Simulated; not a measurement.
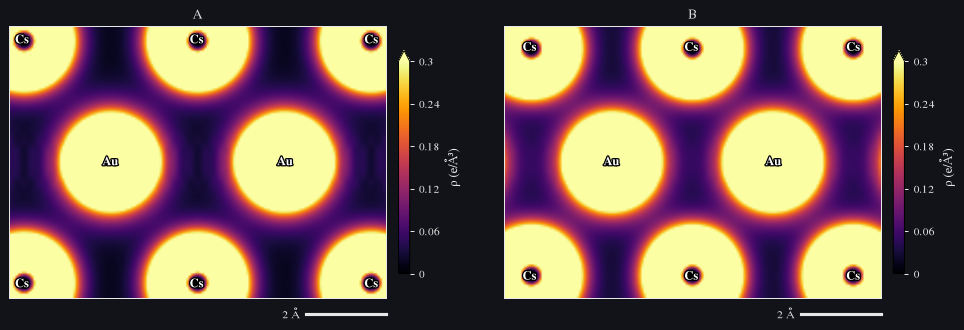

CsAu. The valence charge density (pseudo) of two cells that differ in size and shape, on the (011) plane of each (indices in the axes of the calculation cell), at one length scale and on one colour scale; one has 33.1 and the other 40.6 Å³ an atom.

Theory: DFT r2SCAN, scalar-relativistic, plane waves, PAW.

The density is the valence pseudo-density of a PAW calculation; it isn't the true density close to the nuclei.

The larger cell:

```xyz
2
Lattice="4.3644 0.0000 0.0000 0.0000 4.3644 0.0000 0.0000 0.0000 4.2580" Properties=species:S:1:pos:R:3 pbc="T T T"
Cs    2.1822    2.1822    2.1290
Au    0.0000    0.0000    0.0000
```

The smaller cell: a = 4.045 Å, b = 4.045 Å, c = 4.045 Å, α = 90.00°, β = 90.00°, γ = 90.00°.

Question: Which panel shows the smaller cell, and what does the compression change?

Answer: Panel B is the smaller cell, by 18 % in volume. From the larger cell to the smaller, Cs–Au goes from 3.75 to 3.50 Å, and the density at its midpoint from 0.06 to 0.1 e/Å³; the pressure goes from −0.5 to 3.5 GPa; the Kohn–Sham gap goes from 1.3 eV to 1.1 eV.

Cost: of two timed runs behind this (r2SCAN single point; inputs of 2 atoms), the shorter needed 4.8 s of wall time and the longer 9.6 s, on one thread of Arm Neoverse V1. Launch command: `dft run input.yaml --threads 1 --pin off --max-ram 2560MiB --backend cpu --events-out ev --progress --plain --runs-dir out`. The hosts were shared with other jobs. The program was a development build.
